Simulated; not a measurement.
# Sr$_{8}$Ti$_{8}$HO$_{24}$ (charge +1): single-point calculation (part 1 of 2)

- system: Sr$_{8}$Ti$_{8}$HO$_{24}$ (defect cell, 41 atoms in the cell, total charge +1)
- method: DFT PBE, scalar-relativistic, plane waves, PAW, spin-polarised

The structure derives from an entry of the Crystallography Open Database.

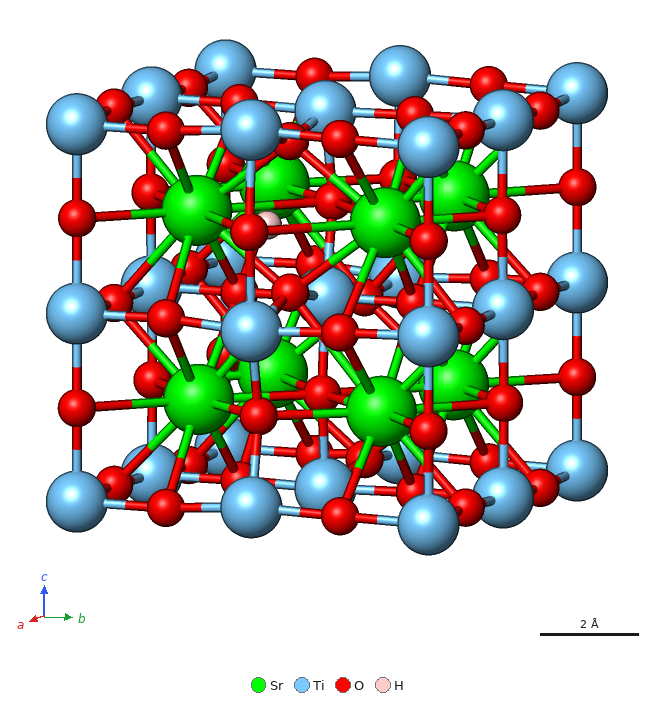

*The structure as given in the input (ball-and-stick view of the cell of the calculation, seen slightly off an axis). An atom can appear more than once, as a periodic image.*

Summary

```json
{"quantity": "outcome", "value": "converged"}
{"quantity": "electrons treated", "value": "320"}
{"quantity": "free energy", "value": "−62062.5003 eV"}
{"quantity": "Fermi energy", "value": "10.985 eV"}
{"quantity": "gap on the k-point mesh", "value": "1.94 eV"}
{"quantity": "net moment of the cell", "value": "0.00 μB"}
{"quantity": "integrated absolute moment", "value": "0.00 μB"}
{"quantity": "largest force (length of the vector)", "value": "0.194 eV/Å"}
{"quantity": "hardware", "value": "4 threads of Arm Neoverse V1, 24 GiB of memory available, shared host"}
{"quantity": "wall time", "value": "2.8 min (CPU time 11 min)"}
{"quantity": "peak memory", "value": "2.8 GiB"}
```

Remarks

The program warns: starting moments were lost or changed. The cell is charged and computed with a neutralising background, so its energy and pressure depend on the cell and aren't those of a real crystal.

Input
```yaml
crystal:
  lattice:
    - [5.511, -5.511, 0.0]
    - [5.511, 5.511, 0.0]
    - [0.0, 0.0, 7.796]
  atoms:
    - { symbol: Sr, position: [0.2495308485, 0.2423539964, 0.7480773256] }
    - { symbol: Sr, position: [0.256525978, 0.7553049134, 0.2481176798] }
    - { symbol: Sr, position: [0.7463967752, 0.2374137575, 0.2479645292] }
    - { symbol: Sr, position: [0.7414670176, 0.7662476173, 0.7479234134] }
    - { symbol: Sr, position: [0.7422778064, 0.230342035, 0.7480042496], spin: 0.2 }
    - { symbol: Sr, position: [0.7474726558, 0.757440356, 0.2479080076] }
    - { symbol: Sr, position: [0.256568467, 0.2406040073, 0.248090384] }
    - { symbol: Sr, position: [0.2505782307, 0.7548296794, 0.7480921278] }
    - { symbol: Ti, position: [-0.0007980624, -0.0018965382, -0.0010996206] }
    - { symbol: Ti, position: [0.0073100743, 0.4979144538, 0.48135637] }
    - { symbol: Ti, position: [0.4971028507, -0.0018744039, 0.4976104084] }
    - { symbol: Ti, position: [0.5099572719, 0.4980901174, -0.0057031227] }
    - { symbol: Ti, position: [0.4970997451, -0.001912956, -0.0015252293] }
    - { symbol: Ti, position: [0.5099783812, 0.498114673, 0.501322704] }
    - { symbol: Ti, position: [-0.0008112529, -0.001912744, 0.4971503809] }
    - { symbol: Ti, position: [0.0075188502, 0.4979227732, 0.0151272368] }
    - { symbol: O, position: [0.0086363758, 0.0019558988, 0.2481123515] }
    - { symbol: O, position: [0.030438435, 0.5017799158, 0.7482001855], spin: 0.2 }
    - { symbol: O, position: [0.505941147, -0.0009002868, 0.74804244] }
    - { symbol: O, position: [0.5354369323, 0.4991679077, 0.2480681094] }
    - { symbol: O, position: [0.4884782644, -0.0028247594, 0.2480295122] }
    - { symbol: O, position: [0.4570091488, 0.497103049, 0.7481142822] }
    - { symbol: O, position: [-0.0113252479, -0.0055958166, 0.7481365374] }
    - { symbol: O, position: [-0.0498185981, 0.494404324, 0.248200564] }
    - { symbol: O, position: [0.7499595227, 0.4990500269, -0.051023651] }
    - { symbol: O, position: [0.7472993662, 0.9973670291, 0.4890622913] }
    - { symbol: O, position: [0.2444504498, 0.4972379007, 0.4627595973] }
    - { symbol: O, position: [0.248073054, 0.9987648562, -0.011646728] }
    - { symbol: O, position: [-0.003851245, 0.2500906319, -0.0031192416] }
    - { symbol: O, position: [-0.0025185379, 0.7460942509, 0.4916229296] }
    - { symbol: O, position: [0.4984243915, 0.2489984973, 0.4972650731] }
    - { symbol: O, position: [0.4968068096, 0.7472176202, -0.0035242131] }
    - { symbol: O, position: [0.747326111, -0.0026320042, 0.0071152184] }
    - { symbol: O, position: [0.7498306522, 0.4989933598, 0.5472525968], spin: 0.2 }
    - { symbol: O, position: [0.2480589521, -0.0012468103, 0.5078632214] }
    - { symbol: O, position: [0.2445253638, 0.4972416248, 0.0338016088] }
    - { symbol: O, position: [0.4984629862, 0.2490053261, -0.0013362799] }
    - { symbol: O, position: [0.4967850459, 0.7472312975, 0.4994549709] }
    - { symbol: O, position: [0.9961254304, 0.2500594342, 0.4995644644] }
    - { symbol: O, position: [0.9975461498, 0.7461019625, 0.004826547] }
    - { symbol: H, position: [0.9041339588, 0.4994823719, 0.7486448939], spin: 0.2 }
magnetization:
  spin_polarized: true
total_charge: 1
basis:
  ecutwfc: 420
  fft_grid_basis: typed
kpoints:
  mp_grid: { grid: [2, 2, 2] }
hamiltonian:
  xc: pbe
  pseudopotentials: { kind: paw }
scf:
  occupations: { method: gaussian, width: 0.05 }
output:
  forces: true
  stress: false
  eigenvalues: true
  bader: true
  write_density: true
  volumetric_format: npy
  populations: true
```

Run as:
```bash
dft run input.yaml --threads 4 --pin off --max-ram 10240MiB --backend cpu --events-out ev --progress --plain --runs-dir out
```

What the program printed
```
Engine: dft, aarch64-unknown-linux-gnu
Pseudopotentials: kind: paw
Pseudopotential: Sr, paw, valence charge 10, recommended cutoff 420 eV (normal), Sr.paw
Pseudopotential: Ti, paw, valence charge 12, recommended cutoff 420 eV (normal), Ti.paw
Pseudopotential: O, paw, valence charge 6, recommended cutoff 420 eV (normal), O.paw
Pseudopotential: H, paw, valence charge 1, recommended cutoff 420 eV (normal), H.paw
Functional definition: PBE
  parameter kappa = 0.804
  parameter beta = 0.06672455060314922
  exchange = pbe_x(kappa = kappa, mu = beta*pi^2/3)
  correlation = pbe_c(beta = beta)
Crystal: 41 atoms, lattice volume = 473.547 Å³
Basis set: ecut = 420 eV, 9171 PW (Γ), exchange–correlation on 108×108×108 points (8 copies of the dense FFT grid, shifted against one another)
Bands: 202, of which v1, the nominal top of the filled ones, is band 160 counted from 1 (159 counted from 0)
Symmetry: 1 space group operations
Space group: P1 (ITA 1), of the structure as read, at distance tolerance 7.8e-5 Å
Magnetic group: BNS 1.1 (UNI 1), of the structure as read, at distance tolerance 7.8e-5 Å
k-points: 8
Non-local potential: Sr, projectors of the file, l = 0: 3, l = 1: 2, l = 2: 2
Non-local potential: Ti, projectors of the file, l = 0: 3, l = 1: 2, l = 2: 3, l = 3: 1
Non-local potential: O, projectors of the file, l = 0: 2, l = 1: 2, l = 2: 1
Non-local potential: H, projectors of the file, l = 0: 2, l = 1: 1
PAW form: soft (Blöchl's): semilocal exchange-correlation on the pseudo side does not see the compensation charge
PAW one-centre angular grid: Sr, 110 points (default); XC on 64 Gauss nodes
PAW one-centre angular grid: Ti, 590 points (default); XC on 64 Gauss nodes
PAW one-centre angular grid: O, 110 points (default); XC on 64 Gauss nodes
PAW one-centre angular grid: H, 110 points (default); XC on 64 Gauss nodes
Initial density: superposition of atomic densities (chi_scale 0.1, normalization cell, long waves kept (reshape's long-wave potential 0.10 eV rms))
Starting moments: Σ|m| = 0.8 μB on 4 of 41 sites
Initial wavefunctions: pseudopotential atomic-orbital guess
Functional: x = pbe(κ = 0.804, μ = 0.2195149727645171), c = pbe(β = 0.06672455060314922)
SCF iter   1: F=—  HF=-62061.901984 eV  |F-HF|=—  |Δ(HF+E_count)|=         —  Δρ=2.82e-2 (↑2.82e-2 ↓2.64e-2)  dr2=1.67e1  dr2_m=9.41e-2  M=0.000 μB ∫|m|=0.108 μB  β_m=0.30  ethr=3.10e-3  ⟨swp⟩=7.2  Hψ=15055  notcnv=0  defer=84
Mixer restart at iter 1: flushing history
preconditioner: auto → Resta (q_TF=auto, 2.556 Å⁻¹)  ε∞=5.3  [insulator: Δε(μ)=0.562 eV  Ē_g=12.750 eV  σ=0.050 eV  W_gap=1.00  n_scr=146 (ndim 8)  ℏωp=26.4 eV  f_vac=0.000  D(μ)=0.00/eV (n_scr^D=0)  ε∞_Penn≈5.3]
spin=Collinear: Resta preconditioning applied to the charge; magnetization (m = ρ↑ − ρ↓) channel mixes plain (no charge-response kernel on spin).
SCF iter   2: F=—  HF=-62060.295687 eV  |F-HF|=—  |Δ(HF+E_count)|=    1.61e0  Δρ=1.91e-2 (↑1.91e-2 ↓1.90e-2)  dr2=7.58e0  dr2_m=5.09e-2  M=0.000 μB ∫|m|=0.075 μB  β_m=0.57  ethr=3.10e-3  ⟨swp⟩=2.0  Hψ=4576  notcnv=0  defer=544
SCF iter   3: F=—  HF=-62062.270202 eV  |F-HF|=—  |Δ(HF+E_count)|=    1.97e0  Δρ=7.17e-3 (↑7.12e-3 ↓7.17e-3)  dr2=1.06e0  dr2_m=2.27e-3  M=0.000 μB ∫|m|=0.022 μB  β_m=0.60  ethr=2.37e-3  ⟨swp⟩=3.0  Hψ=6260  notcnv=0  defer=538
SCF iter   4: F=—  HF=-62062.485084 eV  |F-HF|=—  |Δ(HF+E_count)|=   2.15e-1  Δρ=3.81e-3 (↑3.81e-3 ↓3.80e-3)  dr2=2.22e-1  dr2_m=4.98e-5  M=0.000 μB ∫|m|=0.007 μB  β_m=0.60  ethr=3.30e-4  ⟨swp⟩=3.2  Hψ=5649  notcnv=0  defer=549
SCF iter   5: F=—  HF=-62062.488980 eV  |F-HF|=—  |Δ(HF+E_count)|=   3.90e-3  Δρ=1.62e-3 (↑1.62e-3 ↓1.61e-3)  dr2=3.92e-2  dr2_m=1.48e-5  M=0.000 μB ∫|m|=0.003 μB  β_m=0.68  ethr=6.94e-5  ⟨swp⟩=2.3  Hψ=4513  notcnv=0  defer=549
SCF iter   6: F=—  HF=-62062.502020 eV  |F-HF|=—  |Δ(HF+E_count)|=   1.30e-2  Δρ=7.61e-4 (↑7.61e-4 ↓7.58e-4)  dr2=1.12e-2  dr2_m=9.44e-7  M=0.000 μB ∫|m|=0.001 μB  β_m=0.59  ethr=1.22e-5  ⟨swp⟩=2.2  Hψ=5262  notcnv=0  defer=546
SCF iter   7: F=—  HF=-62062.502689 eV  |F-HF|=—  |Δ(HF+E_count)|=   6.69e-4  Δρ=2.06e-4 (↑2.06e-4 ↓2.06e-4)  dr2=6.96e-4  dr2_m=1.17e-7  M=0.000 μB ∫|m|=0.000 μB  β_m=0.72  ethr=3.51e-6  ⟨swp⟩=2.1  Hψ=5637  notcnv=0  defer=550
SCF iter   8: F=—  HF=-62062.503531 eV  |F-HF|=—  |Δ(HF+E_count)|=   8.42e-4  Δρ=1.43e-4 (↑1.42e-4 ↓1.43e-4)  dr2=3.65e-4  dr2_m=2.36e-8  M=0.000 μB ∫|m|=0.000 μB  β_m=0.65  ethr=2.18e-7  ⟨swp⟩=2.0  Hψ=5245  notcnv=0  defer=550
SCF iter   9: F=—  HF=-62062.503582 eV  |F-HF|=—  |Δ(HF+E_count)|=   5.10e-5  Δρ=3.63e-5 (↑3.61e-5 ↓3.63e-5)  dr2=2.76e-5  dr2_m=1.19e-8  M=0.000 μB ∫|m|=0.000 μB  β_m=0.71  ethr=1.14e-7  ⟨swp⟩=2.0  Hψ=5152  notcnv=0  defer=550
SCF iter  10: F=—  HF=-62062.500304 eV  |F-HF|=—  |Δ(HF+E_count)|=   3.28e-3  Δρ=2.44e-5 (↑2.44e-5 ↓2.44e-5)  dr2=9.03e-6  dr2_m=1.70e-9  M=0.000 μB ∫|m|=0.000 μB  β_m=0.69  ethr=8.63e-9  ⟨swp⟩=2.3  Hψ=5812  notcnv=0  defer=550
SCF iter  11: F=—  HF=-62062.500305 eV  |F-HF|=—  |Δ(HF+E_count)|=   1.44e-6  Δρ=1.18e-5 (↑1.18e-5 ↓1.17e-5)  dr2=1.93e-6  dr2_m=3.93e-10  M=0.000 μB ∫|m|=0.000 μB  β_m=0.76  ethr=2.82e-9  ⟨swp⟩=2.0  Hψ=5150  notcnv=0  defer=550
SCF iter  12: F=—  HF=-62062.500306 eV  |F-HF|=—  |Δ(HF+E_count)|=   9.97e-7  Δρ=5.33e-6 (↑5.32e-6 ↓5.33e-6)  dr2=4.81e-7  dr2_m=3.57e-11  M=0.000 μB ∫|m|=0.000 μB  β_m=0.68  ethr=6.03e-10  ⟨swp⟩=2.0  Hψ=5116  notcnv=0  defer=550
SCF iter  13: F=-62062.500306 eV  HF=-62062.500306 eV  |F-HF|=2.95e-8  |Δ(HF+E_count)|=   4.05e-9  Δρ=2.08e-6 (↑2.06e-6 ↓2.08e-6)  dr2=6.54e-8  dr2_m=4.07e-12  M=0.000 μB ∫|m|=0.000 μB  ethr=3.13e-11  ⟨swp⟩=14.2  Hψ=22242  notcnv=0
SCF 1 converged in 13 iterations: F = -62062.500306 eV  dr2 = 6.54e-8
  greatest PAW one-centre occupation: 0.999 electrons in one spin orbital (limit 2), on the Ti atom at site 8 (counted from 0), in its partial waves of l = 0
```

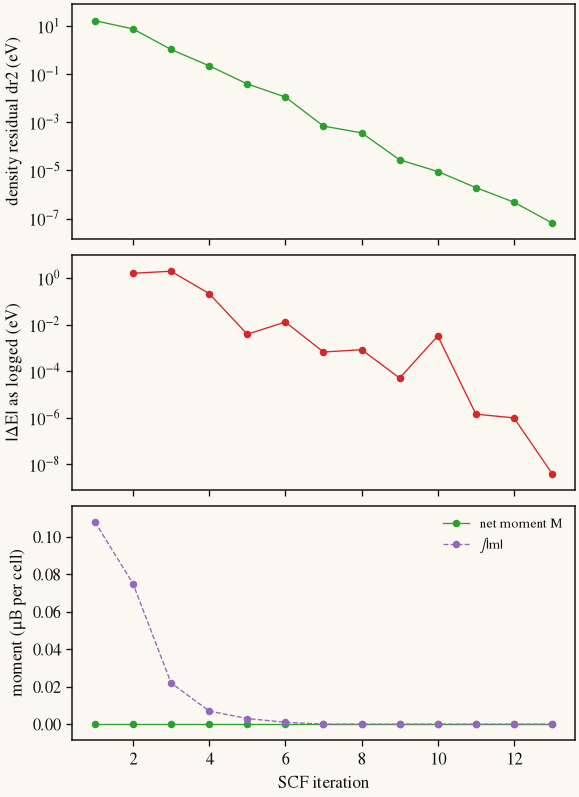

*Convergence of the self-consistent field: density residual dr2, size of the energy change and magnetic moment against the SCF iteration.*

The residual falls at every step. The net moment stays at 0.0 μB per cell, and ∫|m| falls to zero.

```
WARN: the starting moments were not kept: the SCF closed with an absolute magnetisation of 2.3e-6 μB, where they sum to 0.8 μB in size (4 sites). That is at most 0.1 of that sum. Measured as dr2_m measures the in/out step, that magnetisation stands 5.0e-13 eV from none, at or under the dr2_threshold of 1.0e-7 eV: it is no larger than a step whose dr2_m would equal this threshold. The system may hold no moment; this SCF shows only that its start led to no more than that. To try another start: raise the starting moments (crystal.atoms[].spin, magnetization.per_species, magnetization.initial_magnetization, or on a non-collinear deck that types none of these the spinor_matrix: blocks that start its atoms; where the total moment is fixed, keep their sum and leave initial_magnetization as it is; typed ones take the place of any that the run laid by itself, positive ones on a crystal's lanthanoids without a Hubbard term where scf.initial_density.shell_occupations: [] is typed) or, if the notice of its spin-set hold's release reads "site moments contracting" or "site moments show no strong build", lengthen the hold (scf.mixing.spin_hold: { on: { confirm: 4 } }). Each may lead to a state that holds a moment. A second SCF, from the converged charge density, with the starting moments and any scf.initial_density.shell_occupations laid on it anew, would have followed, and was not run: the deck does not ask for one (magnetization.retry_lost_moments is false, the default). To let it run, set magnetization.retry_lost_moments: true and run the deck again, where that key's refused combinations let it; where memory then withholds it, that run's warning says so.
SCF converged after 13 iterations
Magnetization: 0.0000 μB (160.0000 up, 160.0000 down)
Absolute magnetization: 0.0000 μB (∫|ρ↑−ρ↓|, with the PAW one-centre terms)
Spin contamination: 0.0000 ħ² per cell (⟨S²⟩ above its minimum at these occupations)
Per-site moments (μB) at R_I (Å): [(-4.7457419225106115e-9, 1.0562562013820977), (-8.950412964334574e-10, 1.0773710081225638), (-9.083084804874756e-10, 1.0544348532044427), (1.042677242124429e-9, 1.0044985883964535), (1.203359264768916e-8, 1.009679283863035), (1.3793386456712376e-10, 1.0676171123425533), (-1.3824697783508874e-9, 1.0756966050117824), (-2.3281399418209723e-9, 1.061587489506242), (-1.8955478406679785e-8, 0.8008206663369621), (2.8668029249756252e-8, 0.7647310549734864), (-2.6832092753528085e-8, 0.8013358667867347), (-2.0672163971505664e-8, 0.7852367309204309), (-2.6982317027327392e-8, 0.8012637505907004), (1.2520924932318576e-7, 0.7851282600751427), (-1.1601702680805158e-8, 0.8008405284006107), (7.893672901984348e-9, 0.7643216300127708), (1.8743258745964815e-8, 0.8015412004338958), (6.937338776577292e-8, 0.40612772421866705), (5.796549857929132e-8, 0.8058590347975585), (-5.028481034586084e-8, 0.8185381214253632), (2.032983261063905e-8, 0.8030144652779173), (-2.0597023486890853e-8, 0.8097859968367406), (3.0198217773477556e-8, 0.8072163902020173), (-3.322512499777443e-8, 0.7719461385946722), (5.0389975403343635e-8, 0.7852367309204309), (3.02728023352509e-8, 0.8048335754519395), (-3.588881041165791e-8, 0.7647310549734864), (6.775846633096581e-9, 0.8008206663369621), (3.059015446145338e-8, 0.7997526047932089), (-2.7804651850059453e-8, 0.7991844096777896), (8.264378442379464e-9, 0.8018541939902492), (7.0561700892763835e-9, 0.8020691662136569), (3.0009220164686854e-8, 0.8049393055751198), (-3.5179242493452383e-7, 0.7851282600751427), (-9.520707834554275e-9, 0.8008405284006107), (-1.0322291138009402e-8, 0.7643216300127708), (-2.980250862073354e-10, 0.8017613481983733), (-3.156076995711058e-8, 0.8020334024041086), (9.921563653456707e-9, 0.7997898082631593), (-1.4941109935690522e-8, 0.7992054498722717), (2.337619740266183e-8, 0.40612772421866705)]
Free energy (F): -62062.500306 eV
Harris-Foulkes:  -62062.500306 eV  (|F-HF|=2.95e-8)
Internal energy: -62062.500306 eV  (E = F + TS)
E sigma→0 (E₀):  -62062.500306 eV
Fermi energy:    10.984795 eV
--- Per-component energies (eV) ---
  E_band       = -1618.845367
  E_kinetic    = 8396.108337
  E_local      = -18939.458563  (includes V_loc(G=0)·N_el)
  E_nonlocal   = 2784.893274
  E_hartree    = 6618.644246
  E_xc         = -3975.509983
  E_vxc        = -4583.042009  (∫ρ·V_xc dr)
  E_paw        = -33709.999933  (= ΣΔE_a)
  E_vpaw       = -2514.695546  (= ΣTr[D̂ρ^β])
  E_aug_tail   = 0.058854  (compensation charges beyond the density's cutoff)
  E_ewald      = -23237.236537
  E_smearing   = -0.000000  (= −TS)
  E_closure    = -0.000000  (closes the sum)
  E_deformation_potential = 20.795926  (in the stress; not in F)
  Σ components = -62062.500306   (vs F -62062.500306, Δ=0.00e0)
--- Forces (eV/Å), atoms counted from 1 ---
  atom   1  Sr     0.08451958     0.09424059    -0.00288439
  atom   2  Sr    -0.08161390    -0.08775650     0.00023840
  atom   3  Sr     0.07498200     0.08698884     0.00150209
  atom   4  Sr    -0.07665253    -0.10731730     0.00240374
  atom   5  Sr     0.10714430     0.07581396     0.00017713
  atom   6  Sr    -0.08736038    -0.07208156     0.00299902
  atom   7  Sr     0.08888753     0.08269097     0.00117600
  atom   8  Sr    -0.09652157    -0.08339872    -0.00323189
  atom   9  Ti     0.03817509    -0.03655975     0.03273361
  atom  10  Ti     0.12032948    -0.12172676    -0.09094594
  atom  11  Ti     0.02619088    -0.02546988    -0.00226049
  atom  12  Ti     0.11296810    -0.11390489    -0.04475947
  atom  13  Ti     0.02703302    -0.02543851    -0.00044545
  atom  14  Ti     0.10822426    -0.10935357     0.04023408
  atom  15  Ti     0.04098614    -0.03578903    -0.03666030
  atom  16  Ti     0.11453561    -0.11344577     0.08847607
  atom  17  O     -0.00877866     0.00466095     0.00477093
  atom  18  O     -0.01095193     0.00742771     0.00161842
  atom  19  O     -0.00275568     0.00217129    -0.00092870
  atom  20  O     -0.02440900     0.02462305     0.00741234
  atom  21  O     -0.00403541     0.00182547     0.00102955
  atom  22  O      0.01993513    -0.01956910     0.00204008
  atom  23  O     -0.00144855     0.00696123     0.00117828
  atom  24  O      0.00999661    -0.01527188    -0.00052431
  atom  25  O     -0.07985267     0.07805690     0.03227935
  atom  26  O     -0.01797803     0.01930280    -0.00357925
  atom  27  O     -0.10954208     0.11035943     0.01250445
  atom  28  O     -0.00975695     0.00844810    -0.01503930
  atom  29  O     -0.11276598    -0.08353423    -0.03142100
  atom  30  O      0.08135385     0.11324733     0.03125245
  atom  31  O     -0.13089691    -0.09441293    -0.01002588
  atom  32  O      0.09715247     0.13295802     0.01816088
  atom  33  O     -0.01947601     0.02051160     0.00216067
  atom  34  O     -0.07635132     0.07613495    -0.03579744
  atom  35  O     -0.01058658     0.00834951     0.01325473
  atom  36  O     -0.10702711     0.10772880    -0.01929918
  atom  37  O     -0.13189644    -0.09440065     0.01739448
  atom  38  O      0.09590438     0.12962918    -0.01049403
  atom  39  O     -0.11379728    -0.08127025     0.02833721
  atom  40  O      0.08218049     0.11067831    -0.03411319
  atom  41  H     -0.01607691     0.01791185    -0.00092750
  max |Σ_I F_I| component: 3.29e-5 eV/Å
--- Band table (eV; the first three rows and the last of 16) ---
```
